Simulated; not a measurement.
CrCl$_{3}$: several calculations on one system

### Relaxation

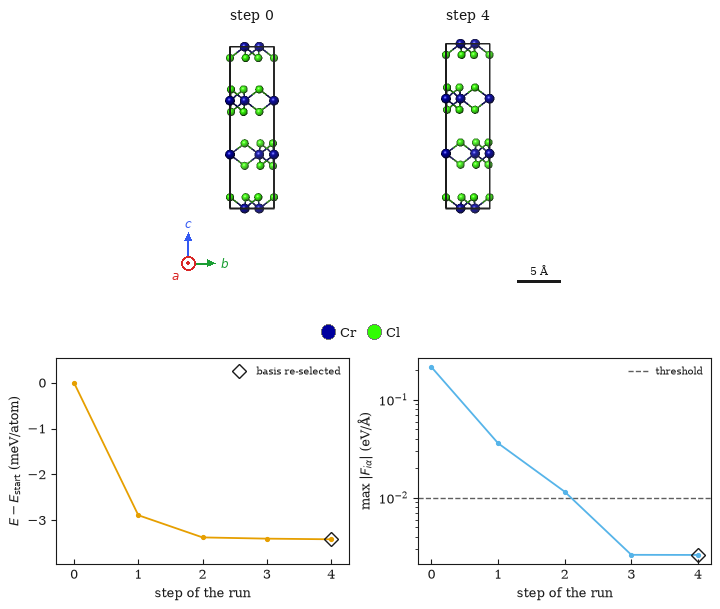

First and last geometry of a relaxation of solid CrCl₃ (set up in R-3), with the history of the run. Style: ball-and-stick. Shown: the conventional cell (3 times the calculation's cell), along the a axis. Lengths and directions refer to the drawn axes.

Case: volume × 1.06, shape and atoms relaxed.

Computed with DFT PBEsol, scalar-relativistic, plane waves, PAW.

Input file:
```yaml
crystal:
  lattice:
    - [2.9979271124, 1.7308540254, 6.3714356804]
    - [-2.9979271124, 1.7308540254, 6.3714356804]
    - [0.0, -3.4617080507, 6.3714356804]
  atoms:
    - { symbol: Cr, position: [0.3333547739, 0.3333547739, 0.3333547739], spin: 2.87 }
    - { symbol: Cr, position: [0.6666452261, 0.6666452261, 0.6666452261], spin: 2.87 }
    - { symbol: Cl, position: [0.7128330375, 0.0696013302, 0.4265947165] }
    - { symbol: Cl, position: [0.9303986698, 0.5734052835, 0.2871669625] }
    - { symbol: Cl, position: [0.0696013302, 0.4265947165, 0.7128330375] }
    - { symbol: Cl, position: [0.5734052835, 0.2871669625, 0.9303986698] }
    - { symbol: Cl, position: [0.2871669625, 0.9303986698, 0.5734052835] }
    - { symbol: Cl, position: [0.4265947165, 0.7128330375, 0.0696013302] }
basis:
  ecutwfc: 420
kpoints:
  mp_grid: { grid: [6, 6, 6] }
hamiltonian:
  xc: pbesol
scf:
  occupations: { method: gaussian, width: 0.02 }
output:
  forces: true
  stress: true
  eigenvalues: true
  populations: true
magnetization:
  spin_polarized: true
relax:
  adjacent_minimum: "off"
  f_tol: 0.01
  max_steps: 30
  cell: { stress_tol: 0.1, fix: [volume] }
```

Launched with:
```bash
dft run input.yaml --threads 2 --pin off --max-ram 5120MiB --backend cpu --events-out ev --progress --plain --runs-dir out
```

### What do the curves and the structures tell?

It converged. Over 3 accepted moves (4 points after the start) the energy falls by 3.4 meV per atom. The largest force component goes from 0.22 to 0.0026 eV/Å. Pressure: −1.60 GPa at the start and −0.08 GPa at the end. At 1 point the geometry stayed and the basis and grid were re-selected for the new cell (energy shift of less than 0.05 meV per atom at most each time). The largest moves relative to the cell, 0.038 Å, are those of Cl3, Cl4, Cl5, Cl6, Cl7 and Cl8. Cl6 goes along −c. Cr stays in place. The drawn cell changes at constant volume: a = b 5.996 → 5.940 Å (−0.9 %), c 19.114 → 19.472 Å (+1.9 %). Near-neighbour distances that change, for instance: Cr1–Cl3 2.347 → 2.324 Å. The space group stays R-3 (No. 148). The run took 120 s on 2 threads of AMD EPYC 7R43 64-Core Processor (Zen 3), on a shared host, peak memory 0.92 GiB.

Limits of the set-up: without a dispersion correction the spacing of layers or molecules that only dispersion holds together is unreliable.

### Relaxation

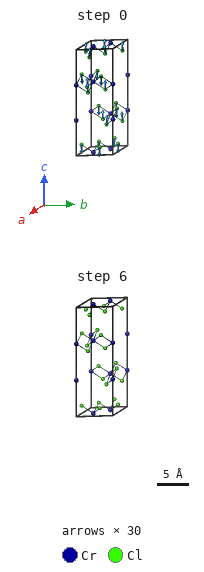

The structure of solid CrCl$_{3}$ (set up in R-3) before (top) and after (bottom) a relaxation, at one scale. The blue arrows give the displacements (the part carried along by the change of the cell is left out), magnified 30 times.

Style: ball-and-stick. Shown: the conventional cell (3 times the calculation's cell), slightly off an axis. Lengths and directions refer to the drawn axes.

The calculation used DFT PBEsol, scalar-relativistic, plane waves, PAW. (plane-wave cutoff 420 eV; k-point mesh 6 × 6 × 6; occupations gaussian; smearing width 0.02 eV; collinear spin; cell and atoms relaxed; force threshold 0.005 eV/Å; at most 80 steps)

Question: What changed between the two?

Answer: The energy falls by 44.3 meV per cell of the calculation in 5 accepted moves (6 points after the start). The largest force component goes from 0.28 to 0.00092 eV/Å. The pressure goes from −1.91 to 0.01 GPa. At 1 point the geometry stayed and the basis and grid were re-selected for the new cell (energy shift of 0.5 meV per cell of the calculation at most each time). The largest moves relative to the cell, 0.056 Å, are those of Cl atoms. By element the largest moves are Cl 0.056 Å, Cr 0.002 Å. The volume changes by +0.8 %, with a = b 5.996 → 5.934 Å (−1.0 %), c 17.885 → 18.409 Å (+2.9 %). Among the contacts that change: Cl–Cr 2.351 → 2.324 Å. The space group stays R-3 (No. 148). The run took 3.2 min on 2 threads of AMD EPYC 7R43 64-Core Processor (Zen 3), on a shared host, peak memory 0.88 GiB.

Limits of the set-up: without a dispersion correction the spacing of layers or molecules that only dispersion holds together is unreliable.

### A change

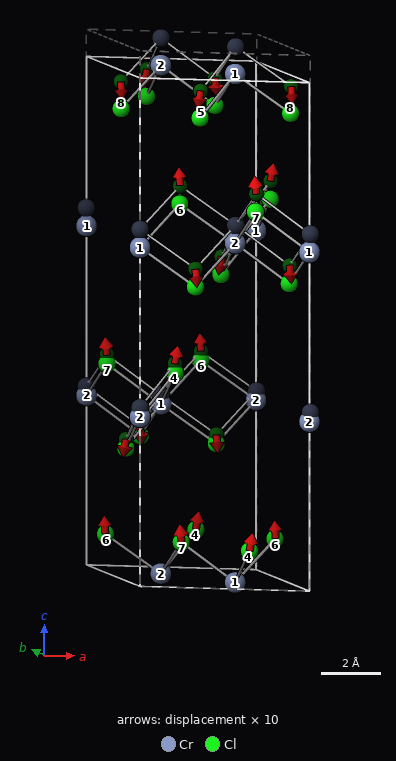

Solid CrCl3 (set up in R-3), drawn pale, and a changed version of it, drawn solid. The red arrows show how the atoms are displaced (without the part that the change of the cell carries along), magnified 10 times. A ball-and-stick model of the conventional cell (3 times the calculation's cell), seen slightly off an axis. Lengths and directions refer to the drawn axes.

Theory: DFT PBEsol, scalar-relativistic, plane waves, PAW. Set-up: plane-wave cutoff 420 eV; k-point mesh 6 × 6 × 6; occupations gaussian; smearing width 0.02 eV; collinear spin.

**Describe the change and its computed effect.**

The volume is changed by −6.0 %. The cell's shape and the atoms are relaxed at that volume. The volume changes by −6.0 %, with a = b 5.934 → 5.905 Å (−0.5 %), c 18.409 → 17.476 Å (−5.1 %). The largest moves relative to the cell, 0.067 Å, are those of Cl atoms. Largest moves by element: Cl 0.067 Å, Cr 0.001 Å. Near-neighbour distances before and after: Cl–Cr 2.324 → 2.319 Å. The space group stays R-3 (No. 148). It costs 1.9 meV per atom. Pressure: 0.0 GPa before, 0.5 GPa after. The absolute magnetisation per cell goes from 6.52 to 6.50 μB (net moment 6.00 and 6.00 μB).

Limits of the set-up: without a dispersion correction the spacing of layers or molecules that only dispersion holds together is unreliable.
